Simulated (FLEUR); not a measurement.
# AlIr (Pm-3m) in FLEUR: notebook

The runs below take AlIr through band structure, equation of state, with SCAN.

Everything below comes from runs of FLEUR MaX-R8.1 (later development tree). Logs are shortened: lines on timing, memory, paths and dates and some standing lists are left out, and cuts for length are marked.

## 1. The structure

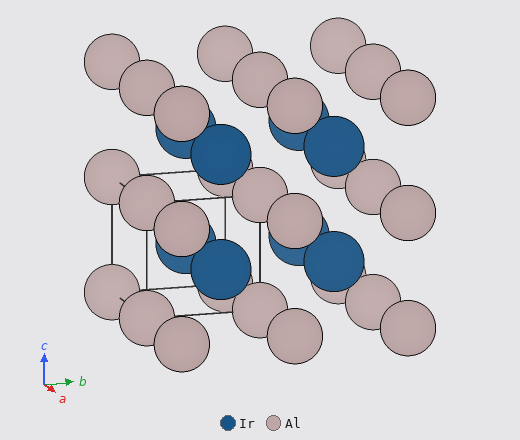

The structure, seen slightly off an axis (iridium blue, aluminium light grey).

The cell comes from a database or a generator and needn't be the stable form of this composition.

## 2. Band structure, SCAN

The input, inp.xml:

```xml
<?xml version="1.0" encoding="UTF-8" standalone="no"?>
<fleurInput fleurInputVersion="0.39">
   <comment>
      AlIr                                                                                                
   </comment>
   <calculationSetup>
      <cutoffs Kmax="5.19" Gmax="16.1" GmaxXC="16.1" numbands="0"/>
      <scfLoop itmax="80" minDistance="0.0001" maxIterBroyd="30" imix="Anderson" alpha="0.05" precondParam="0.0" spinf="2.0" sdNocoIR="T"/>
      <coreElectrons ctail="F" frcor="F" kcrel="0" coretail_lmax="0"/>
      <xcFunctional name="LibXC" relativisticCorrections="F">
         <LibXCName exchange="mgga_x_scan" correlation="mgga_c_scan"/>
         <AuxGGA exchange="117" correlation="130"/>
      </xcFunctional>
      <magnetism jspins="1"/>
      <soc l_soc="F" theta="0.0" phi="0.0" spav="F"/>
      <expertModes spex="0" secvar="F"/>
      <geometryOptimization l_f="F" forcealpha="1.0" forcemix="BFGS" epsdisp="0.00001" epsforce="0.00001"/>
      <ldaU l_linMix="F" mixParam="0.05" spinf="1.0"/>
   </calculationSetup>
   <cell>
      <bzIntegration valenceElectrons="42.0" mode="hist" fermiSmearingEnergy="0.00183747">
         <kPointListSelection listName="default-1"/>
         <!-- k-points included here -->
         <xi:include xmlns:xi="http://www.w3.org/2001/XInclude" href="kpts.xml"> </xi:include>
      </bzIntegration>
      <!-- symmetry operations included here -->
[... 36 lines left out ...]
         </electronConfig>
         <energyParameters s="3" p="3" d="3" f="4"/>
         <lo type="SCLO" l="0" n="2" eDeriv="0"/>
         <lo type="SCLO" l="1" n="2" eDeriv="0"/>
         <lo type="SCLO" l="2" n="3" eDeriv="2"/>
         <lo type="SCLO" l="3" n="4" eDeriv="2"/>
      </species>
   </atomSpecies>
   <atomGroups>
      <atomGroup species="Iridium (Ir)">
         <relPos label="                   1">1.000/2.000 1.000/2.000 1.000/2.000</relPos>
         <force calculate="T" relaxXYZ="TTT"/>
      </atomGroup>
      <atomGroup species="Aluminum (Al)">
         <relPos label="                   2">.0000000000 .0000000000 .0000000000</relPos>
         <force calculate="T" relaxXYZ="TTT"/>
      </atomGroup>
   </atomGroups>
   <output dos="F" band="F" slice="F">
      <checks vchk="F" cdinf="F"/>
      <bandDOS minEnergy="-.5*Htr" maxEnergy="0.5*Htr" sigma="0.015" storeEVData="T"/>
      <vacuumDOS vacdos="F" integ="F" star="F" nstars="0" locx1="0.0" locy1="0.0" locx2="0.0" locy2="0.0" nstm="0" tworkf="0.0"/>
      <unfoldingBand unfoldBand="F" supercellX="1" supercellY="1" supercellZ="1"/>
      <plotting iplot="0" polar="F">
         <plot TwoD="T" vec1="  1.0  0.0  0.0" vec2="  0.0  1.0  0.0" vec3="  0.0  0.0  1.0" zero="  0.0  0.0  0.0" file="plot"/>
      </plotting>
      <chargeDensitySlicing numkpt="0" minEigenval="0.0" maxEigenval="0.0" nnne="0" pallst="F"/>
      <specialOutput eonly="F"/>
      <moessbauerParams electricFieldGradient="T" isomerShift="T" coreHyperfine="T" valenceHyperfine="T"/>
      <magneticCircularDichroism mcd="F" energyLo="-10.0" energyUp="0.0"/>
   </output>
  <!-- We include the file relax.xml here to enable relaxations (see documentation) -->
  <xi:include xmlns:xi="http://www.w3.org/2001/XInclude" href="relax.xml"> <xi:fallback/> </xi:include>
</fleurInput>
```

The input, crystal.txt:

```
AlIr
&input cartesian=F /
2.9945548500  0.0000000000  0.0000000000
0.0000000000  2.9945548500  0.0000000000
0.0000000000  0.0000000000  2.9945548500
1.8897261246
1.0 1.0 1.0

2
77 0.5000000000  0.5000000000  0.5000000000
13 0.0000000000  0.0000000000  0.0000000000

&kpt div1=9 div2=9 div3=9 gamma=T /
```

The input, inp.xml (bands):

```
<?xml version="1.0" encoding="UTF-8" standalone="no"?>
<fleurInput fleurInputVersion="0.39">
   <comment>
      AlIr                                                                                                
   </comment>
   <calculationSetup>
      <cutoffs Kmax="5.19" Gmax="16.1" GmaxXC="16.1" numbands="0"/>
      <scfLoop itmax="80" minDistance="0.0001" maxIterBroyd="30" imix="Anderson" alpha="0.05" precondParam="0.0" spinf="2.0" sdNocoIR="T"/>
      <coreElectrons ctail="F" frcor="F" kcrel="0" coretail_lmax="0"/>
      <xcFunctional name="LibXC" relativisticCorrections="F">
         <LibXCName exchange="mgga_x_scan" correlation="mgga_c_scan"/>
         <AuxGGA exchange="117" correlation="130"/>
      </xcFunctional>
      <magnetism jspins="1"/>
      <soc l_soc="F" theta="0.0" phi="0.0" spav="F"/>
      <expertModes spex="0" secvar="F"/>
      <geometryOptimization l_f="F" forcealpha="1.0" forcemix="BFGS" epsdisp="0.00001" epsforce="0.00001"/>
      <ldaU l_linMix="F" mixParam="0.05" spinf="1.0"/>
   </calculationSetup>
   <cell>
      <bzIntegration valenceElectrons="42.0" mode="hist" fermiSmearingEnergy="0.00183747">
         <kPointListSelection listName="path-1"/>
         <!-- k-points included here -->
         <xi:include xmlns:xi="http://www.w3.org/2001/XInclude" href="kpts.xml"> </xi:include>
      </bzIntegration>
      <!-- symmetry operations included here -->
[... 36 lines left out ...]
         </electronConfig>
         <energyParameters s="3" p="3" d="3" f="4"/>
         <lo type="SCLO" l="0" n="2" eDeriv="0"/>
         <lo type="SCLO" l="1" n="2" eDeriv="0"/>
         <lo type="SCLO" l="2" n="3" eDeriv="2"/>
         <lo type="SCLO" l="3" n="4" eDeriv="2"/>
      </species>
   </atomSpecies>
   <atomGroups>
      <atomGroup species="Iridium (Ir)">
         <relPos label="                   1">1.000/2.000 1.000/2.000 1.000/2.000</relPos>
         <force calculate="T" relaxXYZ="TTT"/>
      </atomGroup>
      <atomGroup species="Aluminum (Al)">
         <relPos label="                   2">.0000000000 .0000000000 .0000000000</relPos>
         <force calculate="T" relaxXYZ="TTT"/>
      </atomGroup>
   </atomGroups>
   <output dos="F" band="T" slice="F">
      <checks vchk="F" cdinf="F"/>
      <bandDOS minEnergy="-.5*Htr" maxEnergy="0.5*Htr" sigma="0.015" storeEVData="T"/>
      <vacuumDOS vacdos="F" integ="F" star="F" nstars="0" locx1="0.0" locy1="0.0" locx2="0.0" locy2="0.0" nstm="0" tworkf="0.0"/>
      <unfoldingBand unfoldBand="F" supercellX="1" supercellY="1" supercellZ="1"/>
      <plotting iplot="0" polar="F">
         <plot TwoD="T" vec1="  1.0  0.0  0.0" vec2="  0.0  1.0  0.0" vec3="  0.0  0.0  1.0" zero="  0.0  0.0  0.0" file="plot"/>
      </plotting>
      <chargeDensitySlicing numkpt="0" minEigenval="0.0" maxEigenval="0.0" nnne="0" pallst="F"/>
      <specialOutput eonly="F"/>
      <moessbauerParams electricFieldGradient="T" isomerShift="T" coreHyperfine="T" valenceHyperfine="T"/>
      <magneticCircularDichroism mcd="F" energyLo="-10.0" energyUp="0.0"/>
   </output>
  <!-- We include the file relax.xml here to enable relaxations (see documentation) -->
  <xi:include xmlns:xi="http://www.w3.org/2001/XInclude" href="relax.xml"> <xi:fallback/> </xi:include>
</fleurInput>
```

Potentials or basis: all-electron, FLAPW.

Launch:

```sh
inpgen -f crystal.txt -profile fastHighL
# inp.xml edited to the form shown
fleur_MPI
fleur_MPI   # second run, on inp.xml (bands)
```

The log of the run:

```text
Welcome to FLEUR        (www.flapw.de)
      MaX-Release 8.1          (www.max-centre.eu)
 func_ids         267         263         267         263
 MetaGGA potential functional detected - V_tau will be computed
 Auxiliary Potential for radial basis: exchange=         117  correlation=         130
The functional 'SCAN exchange of Sun, Ruzsinszky, and Perdew' is an exchange functional, it belongs to the 'MGGA' family and is defined in the reference(s):
[1] J. Sun, A. Ruzsinszky, and J. P. Perdew.,  Phys. Rev. Lett. 115, 036402 (2015)
The functional 'SCAN correlation of Sun, Ruzsinszky, and Perdew' is a correlation functional, it belongs to the 'MGGA' family and is defined in the reference(s):
[1] J. Sun, A. Ruzsinszky, and J. P. Perdew.,  Phys. Rev. Lett. 115, 036402 (2015)
 Using same functional for VXC and EXC

 ========== k-point set info ==========
 Selected k-point list: default-1
 k-point list type: mesh
 9 x 9 x 9
 Number of k points: 35

 ------------Calculation Setup---------------------------
 Number of MPI-tasks      :            1
 Number of PE/node        :            1
 Number of OMP-threads    :            1
 Most efficient MPI parallelization for:
           1           5           7          35
 Additional eigenvalue parallelization possible
 Number of basis functions:          539
 Approximate size of matrices (H+S) per k-point:         0.004 GB
 --------------------------------------------------------
The functional 'Hammer, Hansen, and Norskov' is an exchange functional, it belongs to the 'GGA' family and is defined in the reference(s):
[1] B. Hammer, L. B. Hansen, and J. K. Nørskov.,  Phys. Rev. B 59, 7413 (1999)
The functional 'Perdew, Burke & Ernzerhof' is a correlation functional, it belongs to the 'GGA' family and is defined in the reference(s):
[1] J. P. Perdew, K. Burke, and M. Ernzerhof.,  Phys. Rev. Lett. 77, 3865 (1996)
[2] J. P. Perdew, K. Burke, and M. Ernzerhof.,  Phys. Rev. Lett. 78, 1396 (1997)
 Using same functional for VXC and EXC
 Using auxiliary GGA potential for the first iteration of MetaGGA calculation.
 Reset of history
 Reset of history
 Iteration:     1   Distance:      49.68987134 me/bohr^3
The functional 'Hammer, Hansen, and Norskov' is an exchange functional, it belongs to the 'GGA' family and is defined in the reference(s):
[1] B. Hammer, L. B. Hansen, and J. K. Nørskov.,  Phys. Rev. B 59, 7413 (1999)
The functional 'Perdew, Burke & Ernzerhof' is a correlation functional, it belongs to the 'GGA' family and is defined in the reference(s):
[1] J. P. Perdew, K. Burke, and M. Ernzerhof.,  Phys. Rev. Lett. 77, 3865 (1996)
[2] J. P. Perdew, K. Burke, and M. Ernzerhof.,  Phys. Rev. Lett. 78, 1396 (1997)
 Using same functional for VXC and EXC
 Iteration:     2   Distance:      47.61051884 me/bohr^3
The functional 'Hammer, Hansen, and Norskov' is an exchange functional, it belongs to the 'GGA' family and is defined in the reference(s):
[1] B. Hammer, L. B. Hansen, and J. K. Nørskov.,  Phys. Rev. B 59, 7413 (1999)
The functional 'Perdew, Burke & Ernzerhof' is a correlation functional, it belongs to the 'GGA' family and is defined in the reference(s):
[1] J. P. Perdew, K. Burke, and M. Ernzerhof.,  Phys. Rev. Lett. 77, 3865 (1996)
[2] J. P. Perdew, K. Burke, and M. Ernzerhof.,  Phys. Rev. Lett. 78, 1396 (1997)
 Using same functional for VXC and EXC
 Iteration:     3   Distance:      45.20668611 me/bohr^3
The functional 'Hammer, Hansen, and Norskov' is an exchange functional, it belongs to the 'GGA' family and is defined in the reference(s):
[1] B. Hammer, L. B. Hansen, and J. K. Nørskov.,  Phys. Rev. B 59, 7413 (1999)
The functional 'Perdew, Burke & Ernzerhof' is a correlation functional, it belongs to the 'GGA' family and is defined in the reference(s):
[1] J. P. Perdew, K. Burke, and M. Ernzerhof.,  Phys. Rev. Lett. 77, 3865 (1996)
[2] J. P. Perdew, K. Burke, and M. Ernzerhof.,  Phys. Rev. Lett. 78, 1396 (1997)
 Using same functional for VXC and EXC
 Iteration:     4   Distance:       2.99752254 me/bohr^3
The functional 'Hammer, Hansen, and Norskov' is an exchange functional, it belongs to the 'GGA' family and is defined in the reference(s):
[1] B. Hammer, L. B. Hansen, and J. K. Nørskov.,  Phys. Rev. B 59, 7413 (1999)
The functional 'Perdew, Burke & Ernzerhof' is a correlation functional, it belongs to the 'GGA' family and is defined in the reference(s):
[1] J. P. Perdew, K. Burke, and M. Ernzerhof.,  Phys. Rev. Lett. 77, 3865 (1996)
[2] J. P. Perdew, K. Burke, and M. Ernzerhof.,  Phys. Rev. Lett. 78, 1396 (1997)
 Using same functional for VXC and EXC
 Iteration:     5   Distance:       2.81427443 me/bohr^3
The functional 'Hammer, Hansen, and Norskov' is an exchange functional, it belongs to the 'GGA' family and is defined in the reference(s):
[1] B. Hammer, L. B. Hansen, and J. K. Nørskov.,  Phys. Rev. B 59, 7413 (1999)
The functional 'Perdew, Burke & Ernzerhof' is a correlation functional, it belongs to the 'GGA' family and is defined in the reference(s):
[1] J. P. Perdew, K. Burke, and M. Ernzerhof.,  Phys. Rev. Lett. 77, 3865 (1996)
[2] J. P. Perdew, K. Burke, and M. Ernzerhof.,  Phys. Rev. Lett. 78, 1396 (1997)
 Using same functional for VXC and EXC
 Iteration:     6   Distance:       0.73916617 me/bohr^3
The functional 'Hammer, Hansen, and Norskov' is an exchange functional, it belongs to the 'GGA' family and is defined in the reference(s):
[1] B. Hammer, L. B. Hansen, and J. K. Nørskov.,  Phys. Rev. B 59, 7413 (1999)
The functional 'Perdew, Burke & Ernzerhof' is a correlation functional, it belongs to the 'GGA' family and is defined in the reference(s):
[1] J. P. Perdew, K. Burke, and M. Ernzerhof.,  Phys. Rev. Lett. 77, 3865 (1996)
[2] J. P. Perdew, K. Burke, and M. Ernzerhof.,  Phys. Rev. Lett. 78, 1396 (1997)
 Using same functional for VXC and EXC
[... 33 lines left out ...]
[2] J. P. Perdew, K. Burke, and M. Ernzerhof.,  Phys. Rev. Lett. 78, 1396 (1997)
 Using same functional for VXC and EXC
 Iteration:    12   Distance:       0.00213304 me/bohr^3
The functional 'Hammer, Hansen, and Norskov' is an exchange functional, it belongs to the 'GGA' family and is defined in the reference(s):
[1] B. Hammer, L. B. Hansen, and J. K. Nørskov.,  Phys. Rev. B 59, 7413 (1999)
The functional 'Perdew, Burke & Ernzerhof' is a correlation functional, it belongs to the 'GGA' family and is defined in the reference(s):
[1] J. P. Perdew, K. Burke, and M. Ernzerhof.,  Phys. Rev. Lett. 77, 3865 (1996)
[2] J. P. Perdew, K. Burke, and M. Ernzerhof.,  Phys. Rev. Lett. 78, 1396 (1997)
 Using same functional for VXC and EXC
 Iteration:    13   Distance:       0.00305071 me/bohr^3
The functional 'Hammer, Hansen, and Norskov' is an exchange functional, it belongs to the 'GGA' family and is defined in the reference(s):
[1] B. Hammer, L. B. Hansen, and J. K. Nørskov.,  Phys. Rev. B 59, 7413 (1999)
The functional 'Perdew, Burke & Ernzerhof' is a correlation functional, it belongs to the 'GGA' family and is defined in the reference(s):
[1] J. P. Perdew, K. Burke, and M. Ernzerhof.,  Phys. Rev. Lett. 77, 3865 (1996)
[2] J. P. Perdew, K. Burke, and M. Ernzerhof.,  Phys. Rev. Lett. 78, 1396 (1997)
 Using same functional for VXC and EXC
 Iteration:    14   Distance:       0.00057681 me/bohr^3
The functional 'Hammer, Hansen, and Norskov' is an exchange functional, it belongs to the 'GGA' family and is defined in the reference(s):
[1] B. Hammer, L. B. Hansen, and J. K. Nørskov.,  Phys. Rev. B 59, 7413 (1999)
The functional 'Perdew, Burke & Ernzerhof' is a correlation functional, it belongs to the 'GGA' family and is defined in the reference(s):
[1] J. P. Perdew, K. Burke, and M. Ernzerhof.,  Phys. Rev. Lett. 77, 3865 (1996)
[2] J. P. Perdew, K. Burke, and M. Ernzerhof.,  Phys. Rev. Lett. 78, 1396 (1997)
 Using same functional for VXC and EXC
 Iteration:    15   Distance:       0.00041750 me/bohr^3
The functional 'Hammer, Hansen, and Norskov' is an exchange functional, it belongs to the 'GGA' family and is defined in the reference(s):
[1] B. Hammer, L. B. Hansen, and J. K. Nørskov.,  Phys. Rev. B 59, 7413 (1999)
The functional 'Perdew, Burke & Ernzerhof' is a correlation functional, it belongs to the 'GGA' family and is defined in the reference(s):
[1] J. P. Perdew, K. Burke, and M. Ernzerhof.,  Phys. Rev. Lett. 77, 3865 (1996)
[2] J. P. Perdew, K. Burke, and M. Ernzerhof.,  Phys. Rev. Lett. 78, 1396 (1997)
 Using same functional for VXC and EXC
 Iteration:    16   Distance:       0.00008984 me/bohr^3

 ********************************************************************
 Run finished successfully
 Stop message:
   all done
 ********************************************************************
```

Wall time 70 s (1 thread of Arm Neoverse V2, shared host); peak memory 0.09 GiB.

What came out:

* Free energy: -492537.9762 eV
* Band gap along the path: none (metal or under the smearing width)
* Valence electrons inside the program's atomic spheres: Ir 30.08; Al 8.73 (radii Ir 2.6, Al 1.89 bohr)

Levels at the corners of the path, in eV from the Fermi level:
| point | band 17 | band 18 | band 19 | band 20 | band 21 | band 22 | band 23 | band 24 | band 25 | band 26 |
| --- | --- | --- | --- | --- | --- | --- | --- | --- | --- | --- |
| Γ | -6.22 | -6.22 | -2.05 | -2.05 | -2.05 | 4.48 | 4.48 | 4.48 | 10.41 | 10.41 |
| X | -7.71 | -5.34 | -4.05 | -4.05 | -1.77 | 0.30 | 5.95 | 9.40 | 9.40 | 12.06 |
| M | -6.20 | -3.63 | -3.63 | -3.61 | -3.61 | -0.15 | 2.15 | 5.56 | 9.76 | 12.95 |
| Γ | -6.22 | -6.22 | -2.05 | -2.05 | -2.05 | 4.48 | 4.48 | 4.48 | 10.41 | 10.41 |
| R | -7.30 | -7.30 | -0.03 | -0.03 | 1.59 | 1.83 | 1.83 | 1.83 | 6.24 | 8.00 |
| X | -7.71 | -5.34 | -4.05 | -4.05 | -1.77 | 0.30 | 5.95 | 9.40 | 9.40 | 12.06 |
| M | -6.20 | -3.63 | -3.63 | -3.61 | -3.61 | -0.15 | 2.15 | 5.56 | 9.76 | 12.95 |
| R | -7.30 | -7.30 | -0.03 | -0.03 | 1.59 | 1.83 | 1.83 | 1.83 | 6.24 | 8.00 |

Core levels (eV from the Fermi level):
```csv
atom,levels
1 Ir,"1s1/2 -76019.5, 2s1/2 -13284.2, 2p1/2 -12722.4, 2p3/2 -11094.7, 3s1/2 -3103.0, 3p1/2 -2851.9, 3p3/2 -2495.4, 4s1/2 -658.0, 3d3/2 -2077.4, 3d5/2 -2000.4, 4p1/2 -552.1, 4p3/2 -467.8, 4d3/2 -294.5, 4d5/2 -278.9"
2 Al,1s1/2 -1506.4
```

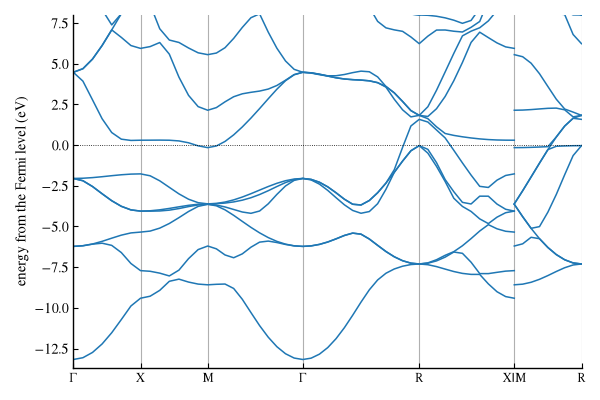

Bands along the path. Deeper bands lie below the picture.

Caveat: the meta-GGA is that of a development version, with a GGA for the radial functions and cores and without core tails; spin-orbit coupling is left out, which moves the levels of the heavy elements.

(Part 1 of 2 ends here.)
